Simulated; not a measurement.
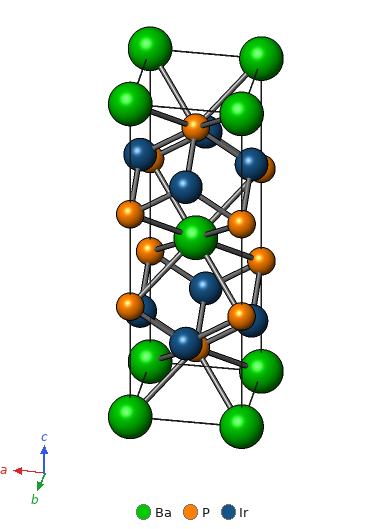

We look at a ball-and-stick model of the crystal from a general direction. Lines trace the edges of the conventional unit cell.

Cell parameters: a = 3.95 Å, b = 3.95 Å, c = 12.57 Å, α = 90.00°, β = 90.00°, γ = 90.00°.

**Count the atoms and give the formula.**

BaP2Ir2. The cell holds 2 Ba, 4 P, 4 Ir, counting shared atoms by their share.

**Lattice type?**

Body-centred tetragonal.

**Identify the structure type.**

ThCr₂Si₂ type.

**How many neighbours does P have, and of what kind?**

Four Ir and four Ba (about 2.4 Å to Ir, 3.4 Å to Ba).

**Does the bonding give isolated units, chains, sheets or a framework?**

With all bonds counted the structure is a three-dimensional framework. Leaving out the bonds to Ba, what remains is PIr layers parallel to (001).

The cell started as a structure as deposited in the Crystallography Open Database. Earlier steps of the study may have refined or changed the cell and positions. The program was used for an electronic-structure calculation on it.

At this level of theory the cell isn't at rest (compressed, at 4 GPa), so its distances can differ from those at equilibrium, the more so the softer the solid.

Time and hardware: the run behind this (5 atoms in its input) took 3.2 min of wall time on 2 threads (processor not recorded). The program was a development build.
